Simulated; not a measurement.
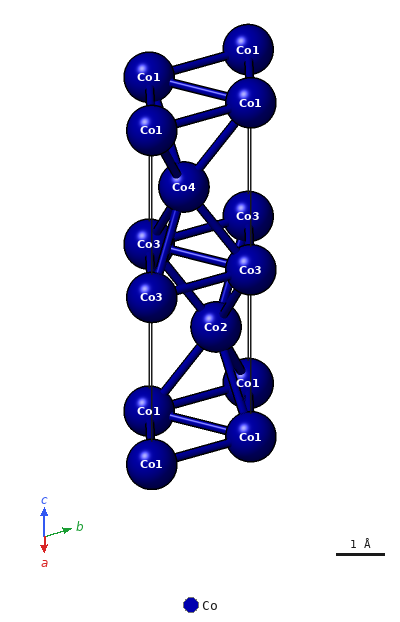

Fig. 1: The input geometry of the first run (ball-and-stick view of the cell of the calculation, seen at an oblique angle; atoms are numbered from 1 in the order of the input).

## Co: a changed input and its effect

System: Co (P6₃/mmc, 4 atoms in the cell).
Method of the first run: DFT PBEsol, scalar-relativistic, plane waves, PAW, spin-polarised.

The structure derives from a Materials Project entry. Text and figures count atoms from 1; the logs count them from 0 in places.

**The input, the first run**
```yaml
crystal:
  lattice:
    - [2.4552110701, 0.0, 0.0]
    - [-1.2276055351, 2.1262751584, 0.0]
    - [0.0, 0.0, 7.9648408896]
  atoms:
    - { symbol: Co, position: [0.0, 0.0, 0.0], spin: 1.81 }
    - { symbol: Co, position: [0.3333333333, 0.6666666667, 0.25], spin: 1.83 }
    - { symbol: Co, position: [0.0, 0.0, 0.5], spin: 1.81 }
    - { symbol: Co, position: [0.6666666667, 0.3333333333, 0.75], spin: 1.83 }
basis:
  ecutwfc: 420
kpoints:
  mp_grid: { grid: [24, 24, 6] }
hamiltonian:
  xc: pbesol
scf:
  occupations: { method: gaussian, width: 0.15 }
output:
  forces: true
  stress: true
  eigenvalues: true
  populations: true
  write_density: true
  write_potential: true
  elf: true
  volumetric_format: npy
magnetization:
  spin_polarized: true
```

Launched with:
```bash
dft run input.yaml --threads 1 --pin off --max-ram 2560MiB --backend cpu --events-out ev --progress --plain --runs-dir out
```

Hardware: 1 thread of AMD EPYC (Zen 3), 32 GiB of memory available, shared host.

**Output, shortened to warnings, some set-up lines, iterations and results (the first run)**
```
Basis set: ecut = 420 eV, 777 PW (Γ), exchange–correlation on 36×36×108 points (8 copies of the dense FFT grid, shifted against one another)
Symmetry: 24 space group operations
k-points: 244 of 3456
Initial density: superposition of atomic densities (chi_scale 0.1, normalization cell)
[...]
SCF iter   1: F=—  HF=-20371.286369 eV  |F-HF|=—  |Δ(HF+E_count)|=         —  Δρ=1.07e-1 (↑6.19e-2 ↓1.07e-1)  dr2=6.68e0  dr2_m=2.27e-1  M=6.659 μB ∫|m|=6.885 μB  β_m=0.30  …
SCF iter   2: F=—  HF=-20369.041380 eV  |F-HF|=—  |Δ(HF+E_count)|=    2.24e0  Δρ=4.57e-2 (↑1.36e-2 ↓4.57e-2)  dr2=4.84e-1  dr2_m=2.83e-1  M=6.791 μB ∫|m|=7.094 μB  β_m=0.36  …
SCF iter   3: F=—  HF=-20370.267177 eV  |F-HF|=—  |Δ(HF+E_count)|=    1.23e0  Δρ=2.14e-2 (↑2.14e-2 ↓1.19e-2)  dr2=2.85e-2  dr2_m=8.94e-2  M=6.691 μB ∫|m|=7.074 μB  β_m=0.55  …
SCF iter   4: F=—  HF=-20371.581459 eV  |F-HF|=—  |Δ(HF+E_count)|=    1.31e0  Δρ=1.69e-2 (↑1.69e-2 ↓9.14e-3)  dr2=1.41e-1  dr2_m=8.23e-3  M=6.544 μB ∫|m|=7.004 μB  β_m=0.77  …
SCF iter   5: F=—  HF=-20371.951425 eV  |F-HF|=—  |Δ(HF+E_count)|=   3.70e-1  Δρ=4.74e-3 (↑4.74e-3 ↓3.37e-3)  dr2=1.87e-2  dr2_m=3.70e-4  M=6.433 μB ∫|m|=6.940 μB  β_m=0.83  …
[... 5 lines ...]
SCF iter  11: F=—  HF=-20371.961326 eV  |F-HF|=—  |Δ(HF+E_count)|=   2.32e-7  Δρ=4.51e-5 (↑1.09e-5 ↓4.51e-5)  dr2=7.38e-7  dr2_m=1.49e-7  M=6.408 μB ∫|m|=6.933 μB  β_m=0.82  …
SCF iter  12: F=—  HF=-20371.961326 eV  |F-HF|=—  |Δ(HF+E_count)|=   9.12e-8  Δρ=1.29e-5 (↑8.33e-6 ↓1.29e-5)  dr2=1.15e-7  dr2_m=5.33e-9  M=6.408 μB ∫|m|=6.933 μB  β_m=0.91  …
SCF iter  13: F=—  HF=-20371.961326 eV  |F-HF|=—  |Δ(HF+E_count)|=   4.03e-8  Δρ=4.68e-6 (↑2.96e-6 ↓4.68e-6)  dr2=1.30e-8  dr2_m=4.50e-10  M=6.408 μB ∫|m|=6.934 μB  β_m=0.95  …
SCF iter  14: F=-20371.961326 eV  HF=-20371.961326 eV  |F-HF|=4.31e-9  |Δ(HF+E_count)|=  2.51e-10  Δρ=2.82e-6 (↑8.16e-7 ↓2.82e-6)  dr2=4.98e-9  dr2_m=4.13e-10  M=6.408 μB …
SCF 1 converged in 14 iterations: F = -20371.961326 eV  dr2 = 4.98e-9
SCF converged after 14 iterations
Magnetization: 6.4084 μB (37.2042 up, 30.7958 down)
Absolute magnetization: 6.9358 μB (∫|ρ↑−ρ↓|, with the PAW one-centre terms)
Spin contamination: 0.0903 ħ² per cell (⟨S²⟩ above its minimum at these occupations)
Per-site moments (μB) at R_I (Å): [(1.6535829289819968, 1.0082458586037708), (1.6724175528232799, 1.008245858603771), (1.6535829289819968, 1.008245858603771), (1.6724175528232808, 1.0082458586037708)]
Free energy (F): -20371.961326 eV
Harris-Foulkes:  -20371.961326 eV  (|F-HF|=4.31e-9)
Internal energy: -20371.921482 eV  (E = F + TS)
E sigma→0 (E₀):  -20371.941404 eV
Entropy (-TS):   -0.039843 eV (-9.961 meV/atom)
Fermi energy:    19.552806 eV
--- Per-component energies (eV) ---
  E_band       = -919.157116
  E_kinetic    = 1819.939421
  E_local      = -11081.353223  (includes V_loc(G=0)·N_el)
  E_nonlocal   = 1821.998283
  E_hartree    = 4644.240581
  E_xc         = -632.821408
  E_vxc        = -820.477518  (∫ρ·V_xc dr)
  E_paw        = -5930.161431  (= ΣΔE_a)
  E_vpaw       = -1947.743060  (= ΣTr[D̂ρ^β])
  E_aug_tail   = 0.000244  (compensation charges beyond the density's cutoff)
  E_ewald      = -11014.517626
  E_core_change = 0.753677  (= ΣΔE_core)
  E_smearing   = -0.039843  (= −TS)
  E_closure    = 0.000000  (closes the sum)
  Σ components = -20371.961326   (vs F -20371.961326, Δ=0.00e0)
--- Forces (eV/Å), atoms counted from 1 ---
  atom   1  Co    -0.00000000    -0.00000000     0.00000000
  atom   2  Co    -0.00000000    -0.00000000     0.00000000
  atom   3  Co    -0.00000000    -0.00000000     0.00000000
  atom   4  Co     0.00000000     0.00000000    -0.00000000
  max |Σ_I F_I| component: 2.31e-18 eV/Å
--- Stress (GPa, compression-positive) ---
        0.254493       0.000000       0.000000
        0.000000       0.254493       0.000000
        0.000000       0.000000       0.049552
  P = ⅓ Tr σ = 0.1862 GPa (1.862 kbar)
--- Löwdin populations: 4 sites ---
  site symbol       q [e]    m [muB]
     0     Co     16.7813     1.6514
     1     Co     16.7769     1.6668
     2     Co     16.7813     1.6514
     3     Co     16.7769     1.6668
  spilling = 0.012994 (of n_electrons = 68.000000)
```

The input of the second run differs as follows (lines with − go, lines with + come):
```diff
-  mp_grid: { grid: [24, 24, 6] }
+  mp_grid: { grid: [24, 24, 8] }
-  write_density: true
-  write_potential: true
-  elf: true
-  volumetric_format: npy
```

Predict how the results change.

The energy doesn't change within 0.01 meV per atom. The SCF takes 13 iterations against 14. The irreducible k-points go from 244 to 305.

**Output, shortened to warnings, some set-up lines, iterations and results (the second run)**
```
Basis set: ecut = 420 eV, 777 PW (Γ), exchange–correlation on 36×36×108 points (8 copies of the dense FFT grid, shifted against one another)
Symmetry: 24 space group operations
k-points: 305 of 4608
Initial density: superposition of atomic densities (chi_scale 0.1, normalization cell)
[...]
SCF iter   1: F=—  HF=-20371.286028 eV  |F-HF|=—  |Δ(HF+E_count)|=         —  Δρ=1.07e-1 (↑6.20e-2 ↓1.07e-1)  dr2=6.68e0  dr2_m=2.26e-1  M=6.657 μB ∫|m|=6.883 μB  β_m=0.30  …
SCF iter   2: F=—  HF=-20369.040974 eV  |F-HF|=—  |Δ(HF+E_count)|=    2.25e0  Δρ=4.56e-2 (↑1.36e-2 ↓4.56e-2)  dr2=4.84e-1  dr2_m=2.82e-1  M=6.787 μB ∫|m|=7.091 μB  β_m=0.36  …
SCF iter   3: F=—  HF=-20370.266450 eV  |F-HF|=—  |Δ(HF+E_count)|=    1.23e0  Δρ=2.15e-2 (↑2.15e-2 ↓1.20e-2)  dr2=2.85e-2  dr2_m=9.05e-2  M=6.693 μB ∫|m|=7.075 μB  β_m=0.55  …
SCF iter   4: F=—  HF=-20371.586294 eV  |F-HF|=—  |Δ(HF+E_count)|=    1.32e0  Δρ=1.69e-2 (↑1.69e-2 ↓9.26e-3)  dr2=1.43e-1  dr2_m=8.09e-3  M=6.544 μB ∫|m|=7.005 μB  β_m=0.78  …
SCF iter   5: F=—  HF=-20371.950868 eV  |F-HF|=—  |Δ(HF+E_count)|=   3.65e-1  Δρ=4.86e-3 (↑4.86e-3 ↓3.59e-3)  dr2=1.99e-2  dr2_m=4.11e-4  M=6.432 μB ∫|m|=6.940 μB  β_m=0.81  …
SCF iter   6: F=—  HF=-20371.960340 eV  |F-HF|=—  |Δ(HF+E_count)|=   9.47e-3  Δρ=2.92e-3 (↑2.92e-3 ↓2.69e-3)  dr2=8.12e-3  dr2_m=8.29e-5  M=6.417 μB ∫|m|=6.934 μB  β_m=0.66  …
SCF iter   7: F=—  HF=-20371.960644 eV  |F-HF|=—  |Δ(HF+E_count)|=   3.05e-4  Δρ=6.30e-4 (↑6.30e-4 ↓4.18e-4)  dr2=3.47e-4  dr2_m=1.93e-5  M=6.413 μB ∫|m|=6.934 μB  β_m=0.77  …
SCF iter   8: F=—  HF=-20371.961270 eV  |F-HF|=—  |Δ(HF+E_count)|=   6.25e-4  Δρ=2.10e-4 (↑2.10e-4 ↓1.98e-4)  dr2=3.65e-5  dr2_m=3.57e-6  M=6.406 μB ∫|m|=6.932 μB  β_m=0.89  …
SCF iter   9: F=—  HF=-20371.961306 eV  |F-HF|=—  |Δ(HF+E_count)|=   3.67e-5  Δρ=5.20e-5 (↑5.20e-5 ↓3.08e-5)  dr2=1.65e-6  dr2_m=2.28e-7  M=6.407 μB ∫|m|=6.933 μB  β_m=0.85  …
SCF iter  10: F=—  HF=-20371.961306 eV  |F-HF|=—  |Δ(HF+E_count)|=   2.57e-7  Δρ=6.01e-5 (↑1.54e-5 ↓6.01e-5)  dr2=1.41e-6  dr2_m=2.43e-7  M=6.407 μB ∫|m|=6.933 μB  β_m=0.93  …
SCF iter  11: F=—  HF=-20371.961306 eV  |F-HF|=—  |Δ(HF+E_count)|=   2.17e-7  Δρ=1.52e-5 (↑1.12e-5 ↓1.52e-5)  dr2=1.95e-7  dr2_m=6.40e-9  M=6.407 μB ∫|m|=6.933 μB  β_m=0.86  …
SCF iter  12: F=—  HF=-20371.961306 eV  |F-HF|=—  |Δ(HF+E_count)|=   2.60e-8  Δρ=5.95e-6 (↑3.69e-6 ↓5.95e-6)  dr2=1.90e-8  dr2_m=1.19e-9  M=6.407 μB ∫|m|=6.933 μB  β_m=0.93  …
SCF iter  13: F=-20371.961306 eV  HF=-20371.961306 eV  |F-HF|=2.52e-8  |Δ(HF+E_count)|=   1.36e-9  Δρ=7.30e-6 (↑1.34e-6 ↓7.30e-6)  dr2=2.97e-8  dr2_m=3.56e-9  M=6.407 μB …
SCF 1 converged in 13 iterations: F = -20371.961306 eV  dr2 = 2.97e-8
SCF converged after 13 iterations
Magnetization: 6.4067 μB (37.2033 up, 30.7967 down)
Absolute magnetization: 6.9349 μB (∫|ρ↑−ρ↓|, with the PAW one-centre terms)
Spin contamination: 0.0903 ħ² per cell (⟨S²⟩ above its minimum at these occupations)
Per-site moments (μB) at R_I (Å): [(1.6531714404650213, 1.0082458586037708), (1.67214225615156, 1.008245858603771), (1.6531714404650206, 1.008245858603771), (1.6721422561515598, 1.0082458586037708)]
Free energy (F): -20371.961306 eV
Harris-Foulkes:  -20371.961306 eV  (|F-HF|=2.52e-8)
Internal energy: -20371.921350 eV  (E = F + TS)
E sigma→0 (E₀):  -20371.941328 eV
Entropy (-TS):   -0.039956 eV (-9.989 meV/atom)
Fermi energy:    19.552380 eV
--- Per-component energies (eV) ---
  E_band       = -919.173485
  E_kinetic    = 1819.934008
  E_local      = -11081.317800  (includes V_loc(G=0)·N_el)
  E_nonlocal   = 1821.986250
  E_hartree    = 4644.213009
  E_xc         = -632.821992
  E_vxc        = -820.478266  (∫ρ·V_xc dr)
  E_paw        = -5930.151120  (= ΣΔE_a)
  E_vpaw       = -1947.725614  (= ΣTr[D̂ρ^β])
  E_aug_tail   = 0.000244  (compensation charges beyond the density's cutoff)
  E_ewald      = -11014.517626
  E_core_change = 0.753677  (= ΣΔE_core)
  E_smearing   = -0.039956  (= −TS)
  E_closure    = -0.000000  (closes the sum)
  Σ components = -20371.961306   (vs F -20371.961306, Δ=0.00e0)
--- Forces (eV/Å), atoms counted from 1 ---
  atom   1  Co     0.00000000     0.00000000     0.00000000
  atom   2  Co    -0.00000000    -0.00000000     0.00000000
  atom   3  Co     0.00000000     0.00000000     0.00000000
  atom   4  Co     0.00000000     0.00000000    -0.00000000
  max |Σ_I F_I| component: 9.25e-18 eV/Å
--- Stress (GPa, compression-positive) ---
        0.247587       0.000000       0.000000
        0.000000       0.247587       0.000000
        0.000000       0.000000       0.045613
  P = ⅓ Tr σ = 0.1803 GPa (1.803 kbar)
--- Löwdin populations: 4 sites ---
  site symbol       q [e]    m [muB]
     0     Co     16.7812     1.6510
     1     Co     16.7768     1.6665
     2     Co     16.7812     1.6510
     3     Co     16.7768     1.6665
  spilling = 0.012998 (of n_electrons = 68.000000)
```

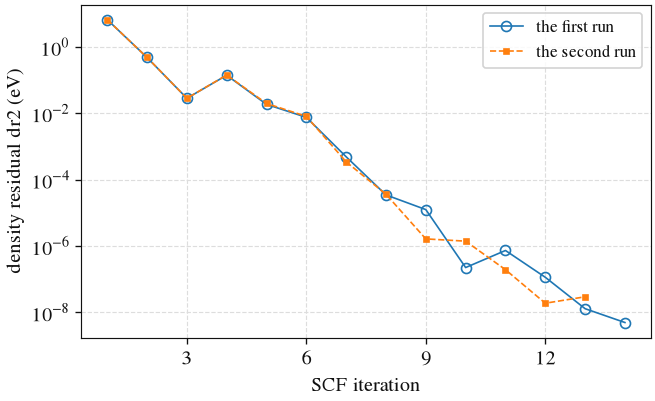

Fig. 2: Convergence of the two runs: density residual dr2 against the SCF iteration. The first run takes 14 iterations in all, and the second run takes 13.

**The two runs side by side**

```csv
quantity,the first run,the second run
outcome,converged,converged
free energy per atom (eV),−5092.9903,−5092.9903
"energy per atom, smearing taken to zero (eV)",−5092.9854,−5092.9853
gap on the mesh (eV),0.00,0.00
net moment of the cell (μB),6.41,6.41
absolute moment of the cell (μB),6.94,6.93
pressure (GPa),0.19,0.18
largest force (eV/Å),0.000,0.000
SCF iterations,14,13
irreducible k-points,244,305
plane waves at Γ,777,777
wall time (shared host),67 s,81 s
```
